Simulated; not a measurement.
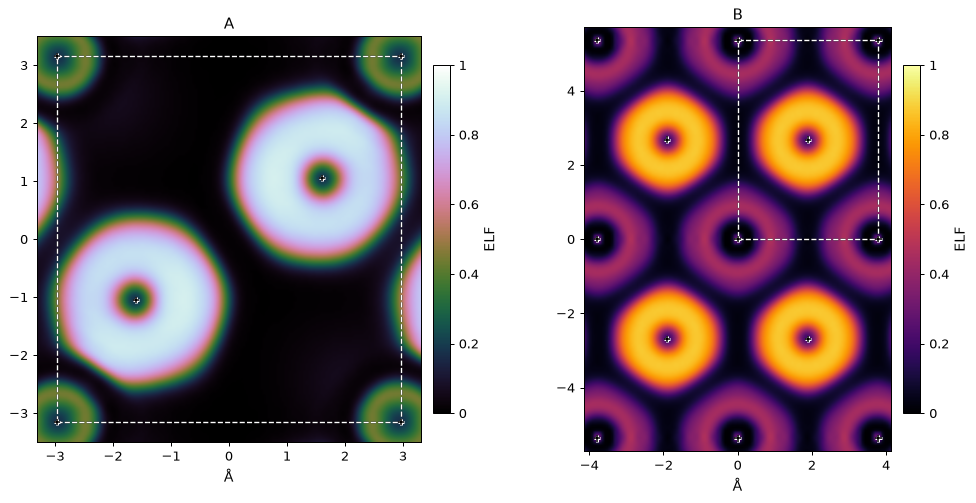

The electron localisation function of 2 systems, each on a plane through atoms (crosses mark nuclei in the plane).

Level of theory: DFT PBE+D3(BJ), scalar-relativistic, plane waves, PAW.

System 1: TlCl, the (11̄0) plane of the conventional cell. Space group Pm-3m; changed on purpose from its base cell (volume × 0.91).

```
Tl Cl
1.0
     3.79644    0.00000    0.00000
     0.00000    3.79644    0.00000
     0.00000    0.00000    3.79644
Tl Cl
1 1
Cartesian
  0.0000 0.0000 0.0000
  1.8982 1.8982 1.8982
```

System 2: MgCl$_{2}$, the (110) plane of the conventional cell. Space group P-3m1.

```
Mg Cl
1.0
     3.64100    0.00000    0.00000
    -1.82050    3.15320    0.00000
     0.00000    0.00000    5.92700
Mg Cl
1 2
Direct
  0.00000 0.00000 0.00000
  0.33333 0.66667 0.23000
  0.66667 0.33333 0.77000
```

Match each panel to its system.

Panel A is system 2, MgCl$_{2}$: the plane holds Mg and Cl. Mg–Cl (2.51 Å): the ELF peaks at about 0.90 in the valence shell of Cl, 0.9 Å from its nucleus, and falls to about 0.05 next to Mg: an ionic contact with no shared pair. Panel B is system 1, TlCl: the plane holds Tl and Cl. Tl–Cl (3.29 Å): the ELF is about 0.10 at the midpoint: no localised pair shows between them.

Run times: of two timed runs behind this (PBE+D3(BJ) single point; inputs of 2 to 3 atoms), the shorter needed 2.5 s of wall time and the longer 3 s, on one thread of Arm Neoverse V1. Launch command: `dft run input.yaml --threads 1 --pin off --max-ram 2560MiB --backend cpu --events-out ev --progress --plain --runs-dir out`. The hosts were shared, so the times are rough. The program was a development build.
